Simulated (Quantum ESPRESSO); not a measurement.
## Energy of LiF along an even scaling of the cell

System: LiF (Fm-3m, 2 atoms in the cell).
Method: Kohn-Sham DFT of a periodic cell, LDA, GBRV 1.5 LDA, no spin polarisation (Quantum ESPRESSO 7.5).

The 7 runs differ only in the geometry, by an even scaling of the cell at fixed fractional positions. The structure derives from an entry of the Crystallography Open Database.

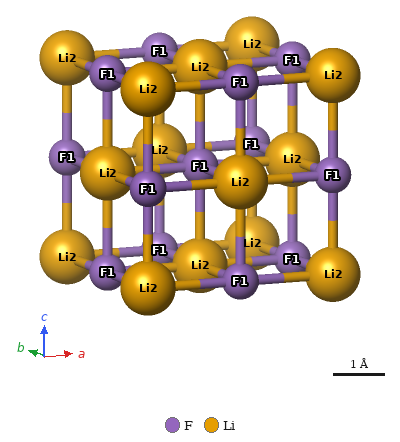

Figure 1. The structure of run 4 (ball-and-stick view of the cell 4 times as large as that of the calculation, set on its symmetry axes, seen slightly off an axis; atoms are numbered from 1 in the order of the input). An atom can appear more than once, as a periodic image.

### Input of run 4
```
&CONTROL
  calculation = 'scf'
  prefix = 'pwscf'
  outdir = './tmp'
  pseudo_dir = './pseudo'
  tstress = .true.
  disk_io = 'nowf'
/
&SYSTEM
  ibrav = 0
  nat = 2
  ntyp = 2
  ecutwfc = 45
  ecutrho = 360
  nbnd = 10
  occupations = 'smearing'
  smearing = 'fd'
  degauss = 0.00367493
/
&ELECTRONS
  conv_thr = 4d-10
  electron_maxstep = 120
  mixing_beta = 0.5
/
ATOMIC_SPECIES
F     18.9984 f_lda_v1.4.uspp.F.UPF
Li     6.9400 li_lda_v1.4.uspp.F.UPF
CELL_PARAMETERS angstrom
   0.0000000000    2.0140000000    2.0140000000
   2.0140000000    0.0000000000    2.0140000000
   2.0140000000    2.0140000000    0.0000000000
ATOMIC_POSITIONS crystal
F      0.5000000000    0.5000000000    0.5000000000
Li     0.0000000000    0.0000000000    0.0000000000
K_POINTS automatic
11 11 11 0 0 0
```

Command:
```bash
OMP_NUM_THREADS=1 mpirun -n 2 pw.x -nk 2 -in pw.in > pw.out
```

Run 2 differs from it as follows:
```diff
-   0.0000000000    2.0140000000    2.0140000000
-   2.0140000000    0.0000000000    2.0140000000
-   2.0140000000    2.0140000000    0.0000000000
+   0.0000000000    1.9867804471    1.9867804471
+   1.9867804471    0.0000000000    1.9867804471
+   1.9867804471    1.9867804471    0.0000000000
```

### Results, with one run withheld

| run | volume per atom (Å³) | free energy per atom, from the lowest run given (meV) | pressure (GPa) | gap on the mesh (eV) |
| --- | --- | --- | --- | --- |
| 1 | 7.679 | 0.00 | −2.14 | 9.39 |
| 2 | 7.842 | ? | ? | ? |
| 3 | 8.006 | 7.39 | −5.09 | 8.99 |
| 4 | 8.169 | 13.18 | −6.33 | 8.81 |
| 5 | 8.333 | 20.17 | −7.44 | 8.64 |
| 6 | 8.496 | 28.24 | −8.42 | 8.47 |
| 7 | 8.659 | 37.22 | −9.30 | 8.31 |

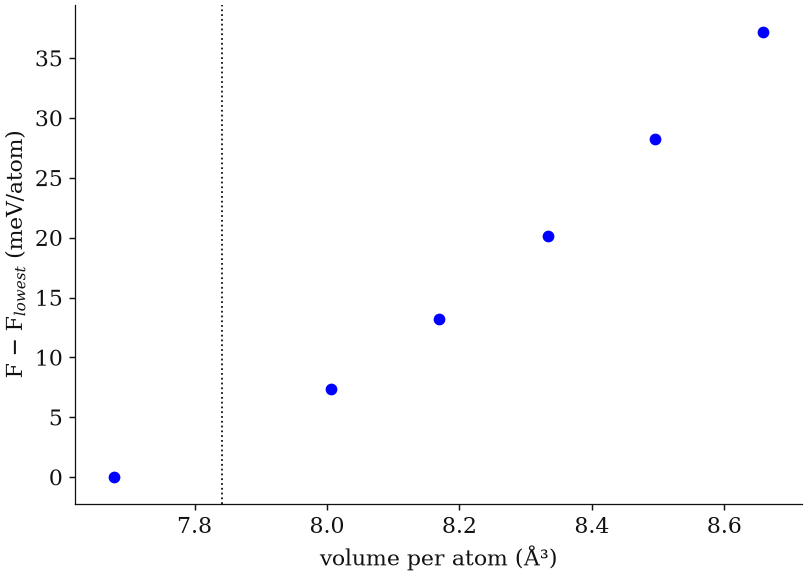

Figure 2. Free energy per atom of the runs given; the dotted line marks run 2.

Estimate the energy of run 2 from the others.

A cubic polynomial in V^(−2/3) (the Birch–Murnaghan form), fitted to the 6 runs given, misses them by at most 0.02 meV per atom. With x = V^(−2/3) − 0.24566 Å⁻², it reads F = 14.936 − 2065.2 x + 65272 x² + 29668 x³ (meV per atom). At run 2 it gives 2.93 meV per atom, and the run itself gives 2.97. The slope of the fit gives a pressure −dF/dV of −3.65 GPa there, and the run prints −3.70 GPa. The two needn't agree exactly: the fit is approximate, and the printed stress carries an error of its own. The fit has no minimum inside this range. The gap on the mesh goes, without turning, from 9.39 eV in run 1 to 8.31 eV in run 7; run 2 has 9.19 eV. These are gaps of this functional on this mesh, which can miss the band edges; they aren't the measured gap.

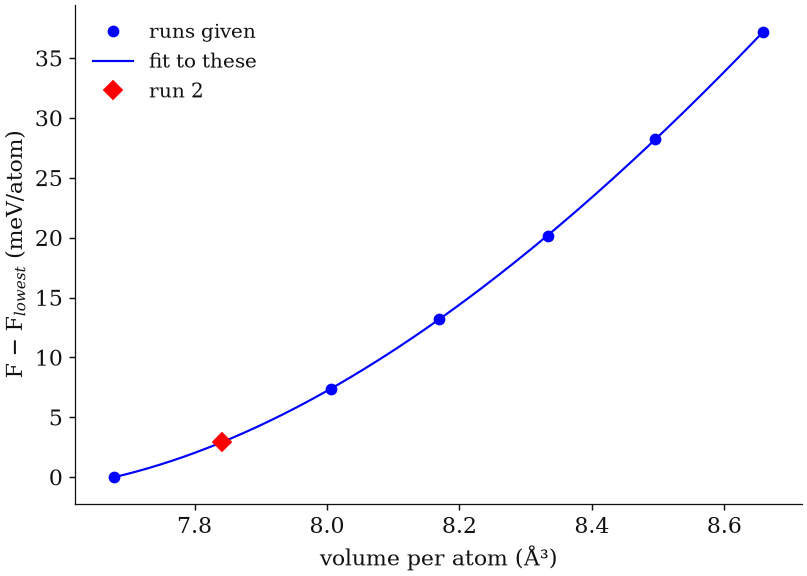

Figure 3. The fit and the withheld run.

### Some lines of the output (run 2)
```
[...]
     unit-cell volume          =     105.8464 (a.u.)^3
     number of k points=    56  Fermi-Dirac smearing, width (Ry)=  0.0037
     total energy              =     -63.13581281 Ry
     total energy              =     -63.13914062 Ry
     total energy              =     -63.13939124 Ry
     total energy              =     -63.13951598 Ry
     total energy              =     -63.13952086 Ry
     total energy              =     -63.13952128 Ry
     the Fermi energy is     5.4830 ev
!    total energy              =     -63.13952128 Ry
     The total energy is F=E-TS. E is the sum of the following terms:
     Computing stress (Cartesian axis) and pressure
          total   stress  (Ry/bohr**3)                   (kbar)     P=      -36.99
```

Time and hardware: 7 timed runs behind this (LDA single point; inputs of 2 atoms) took 2.6 to 3.9 s of wall time each (median 3.2 s), on 2 MPI ranks of Intel Xeon 6975P-C (Granite Rapids). The hosts were shared with other jobs, which can slow a run.
